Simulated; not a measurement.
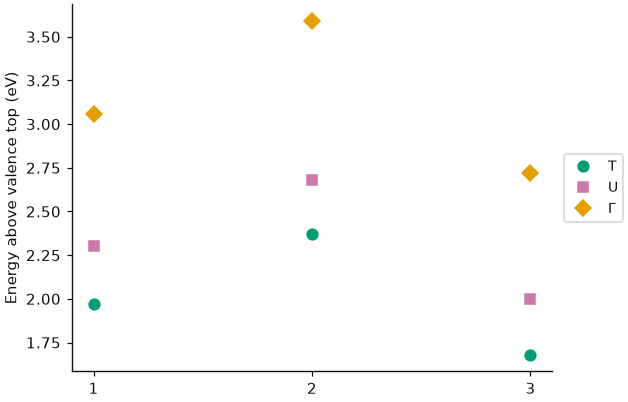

Lowest conduction level at each named k point, counted from the valence-band top at Γ, by several methods on one cell of SnO, space group Pmn2_1, 4 atoms in the cell, relaxed with r2SCAN+rVV10, then under +4.12 % uniaxial x strain; a = 3.44 Å, b = 5.76 Å, c = 4.00 Å, α = 90.00°, β = 90.00°, γ = 90.00°. All runs are without spin-orbit coupling and carry no moments. Points keep the names that they have in the unstrained cell. The names follow the standardised cell of this lattice; in reduced coordinates of the cell that was run, T is (0, 0.5, 0.5) and U is (0.5, 0, 0.5). The smallest gap lies off these points.

Which column is which method? They are r2SCAN, PBE and HSE06.

Answer. 1 is r2SCAN; 2 is HSE06; 3 is PBE.

```csv
method,program,T (eV),U (eV),Γ (eV)
PBE,unnamed code,1.68,2.00,2.72
r2SCAN,unnamed code,1.97,2.30,3.06
HSE06,unnamed code,2.37,2.68,3.59
```

Does HSE06 shift these levels rigidly from PBE?

Answer. The shifts are +0.69 eV at T, +0.68 eV at U and +0.87 eV at Γ, and at points that aren't plotted +0.81 eV (Z), +0.92 eV (Y), +0.78 eV (X), +0.74 eV (S) and +0.71 eV (R): over the named points that both runs hold, a spread of 0.24 eV on a mean of 0.78 eV, so one shift describes them only roughly.

Settings. PBE: built-in PAW set, 8×4×6 k mesh, 420 eV cutoff, Fermi-Dirac smearing of 0.02 eV. r2SCAN: built-in PAW set, 8×4×6 k mesh, 500 eV cutoff, fixed occupations. HSE06: built-in PAW set, 6×4×4 k mesh, 420 eV cutoff, fixed occupations.

The usual form of SnO is litharge (tetragonal). LDA, GGA and most meta-GGA functionals understate gaps. r2SCAN and HSE06: the PAW data sets were made with another functional. HSE06: the k mesh is thin for exact exchange. Over all k points computed the smallest gap is 1.41 eV in PBE, 1.73 eV in r2SCAN and 2.11 eV in HSE06, from the valence top at Γ to the conduction bottom at a point off the named ones. The names follow the standardised cell of this lattice; in reduced coordinates of the cell that was run, Z is (0, 0, 0.5), Y is (0, 0.5, 0), X is (0.5, 0, 0), S is (0.5, 0.5, 0) and R is (0.5, 0.5, 0.5).

Wall-clock times with 4 atoms in the input: PBE single point, 3.2 s; r2SCAN single point, 7.9 s; HSE06 single point, 98 s. They ran on 4 threads of Intel Xeon Platinum 8375C (Ice Lake). Launch command: `dft run input.yaml --threads 4 --pin off --max-ram 4608MiB --backend cpu --events-out ev --progress --plain --runs-dir out`. This isn't a like-for-like benchmark. The hosts were shared, and the program was a development build.
